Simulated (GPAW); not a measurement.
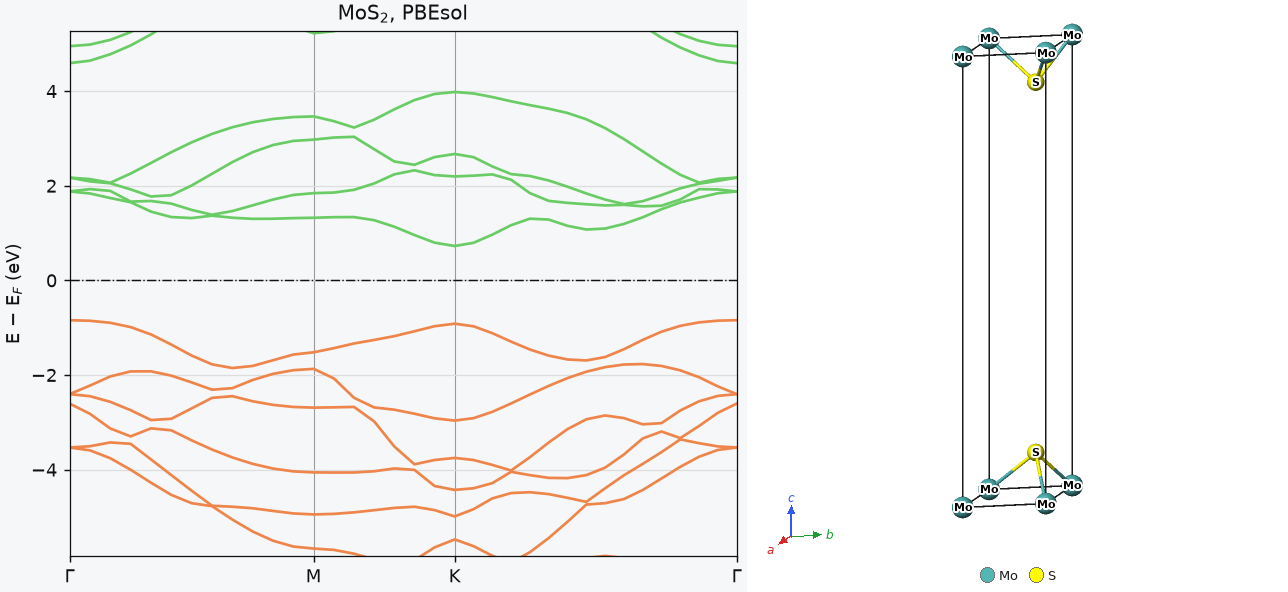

Band structure, beside the structure. Energies are counted from the Fermi level.

The material is a single 1H layer of MoS$_{2}$, 3 atoms in the cell.

Computed with GPAW: PBEsol, PAW data sets generated in the run's folder for this functional, no spin polarisation, no spin-orbit coupling, 8×8×2 k mesh, 600 eV cutoff.

Q: Is there a gap? Give its size, its kind and where the band edges lie.

A: The material is gapped. The gap along this path is 1.57 eV and indirect, from the valence-band top at Γ to the conduction-band bottom at K; the smallest direct gap is 1.64 eV, at K. At K the top valence band lies only 0.07 eV lower.

Q: How many bands meet at the valence-band top?

A: The top valence level at Γ is a single band, not degenerate (spin aside).

Q: What are the direct gaps at M, K and Γ?

A: The direct gaps are 2.84 eV at M, 1.64 eV at K and 2.72 eV at Γ.

Q: How much do the top valence band and the lowest conduction band disperse along the path?

A: The top valence band spans 1.0 eV and the lowest conduction band 1.2 eV.

Spin-orbit coupling is left out, which matters for Mo. The measured monolayer has a direct gap at K; the cell width and spin-orbit coupling decide how near Γ comes to the top. LDA, GGA and most meta-GGA functionals understate gaps.

Time and hardware: the PBEsol band structure behind this (3 atoms in its input) needed 3.6 min on one thread of Arm Neoverse V2. The host was shared, so the time is rough.
